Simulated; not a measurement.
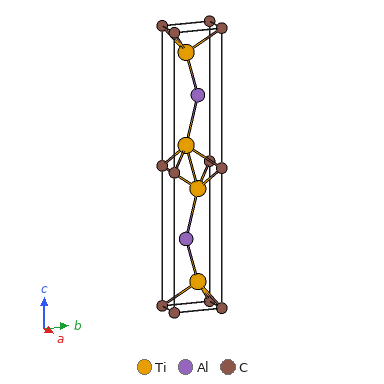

System: Ti₂AlC, space group P6_3/mmc (No. 194). The picture shows the conventional cell.

Structure:
```
Ti Al C
1.0
     3.05745    0.00000    0.00000
    -1.52872    2.64783    0.00000
     0.00000    0.00000   13.68598
Ti Al C
4 2 2
Direct
  0.33333 0.66667 0.08401
  0.66667 0.33333 0.58401
  0.66667 0.33333 0.91599
  0.33333 0.66667 0.41599
  0.33333 0.66667 0.75000
  0.66667 0.33333 0.25000
  0.00000 0.00000 0.00000
  0.00000 0.00000 0.50000
```

Computed with an electronic-structure code: volume and cell lengths of one structure relaxed by several density functionals; plane waves with PAW datasets, Γ-centred k mesh. All runs: no spin polarisation.

- occupations: Gaussian
- smearing width: 0.1 eV

The space group named is that of the starting cell.

Predict the volume by functional. The cases: PBEsol; PBE+D3(BJ); PBE.

PBE+D3(BJ) gives 13.482 Å³/atom, PBEsol 13.624 Å³/atom and PBE 13.989 Å³/atom.

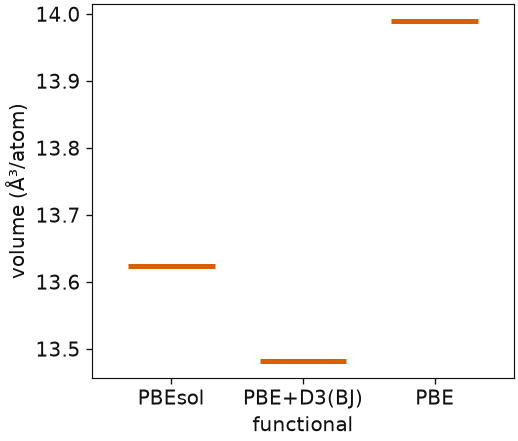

Wall-clock times with 8 atoms in the input, where recorded: PBE cell relaxation, 46 s; PBE+D3(BJ) cell relaxation, 54 s; PBEsol cell relaxation, 69 s. They ran on 2 threads of Arm Neoverse V1. Each time covers all that its run computed. The hosts were shared with other jobs. The program was a development build.
